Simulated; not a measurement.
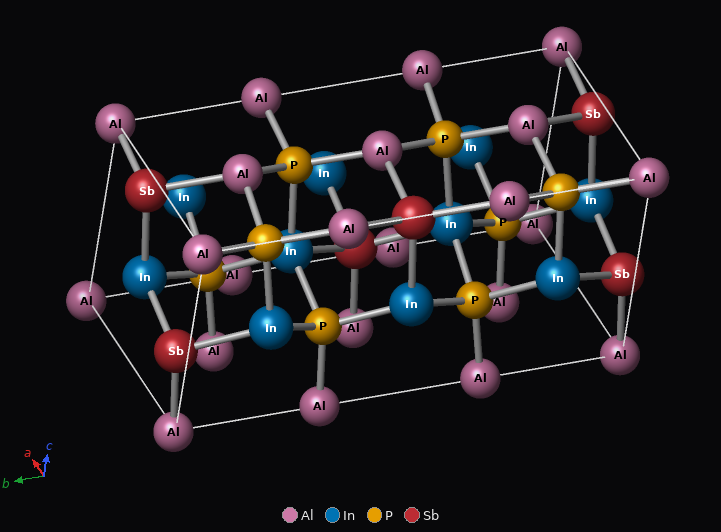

The image is a ball-and-stick drawing of a crystal, viewed from a general direction. The wireframe shows the conventional unit cell.

- This is Al₃In₃Sb₂P₄.
- Space group Cm (No. 8), lattice base-centred monoclinic.
- Counting shared atoms by their share gives 6 Al, 6 In, 4 Sb, 8 P, or 24 atoms.
- Al takes two kinds of site: 4b with three P and one Sb in a distorted tetrahedral arrangement; 2a with two Sb and two P in a distorted tetrahedral arrangement. In takes two kinds of site: 4b with three P and one Sb in a distorted tetrahedral arrangement; 2a with two P and two Sb in a distorted tetrahedral arrangement. Sb takes two kinds of site: 2a with three In and one Al in a tetrahedral arrangement; 2a with three Al and one In in a distorted tetrahedral arrangement. P takes two kinds of site: 4b with three In and one Al in a distorted tetrahedral arrangement; 4b with three Al and one In in a distorted tetrahedral arrangement.
- The bonds build a three-dimensional framework.

Its origin is a structure listed in the Materials Project, with elements exchanged, so it need not be a known form of the compound. Earlier steps of the study, as a rule a relaxation of our own, may have changed the cell and positions, so they can lie some per cent off the listed ones. It was run through an electronic-structure code as a DFT input.

Timing: the run behind this (12 atoms in its input, 3 SCF iterations) took 2.4 min (wall time) on 2 threads of Intel Xeon Platinum 8488C (Sapphire Rapids), with a peak memory of 1.2 GiB. The command was `dft run input.yaml --threads 2 --pin off --max-ram 5120MiB --backend cpu --events-out ev --progress --plain --runs-dir out`. The host was shared, so the time is rough. The program was a development build.
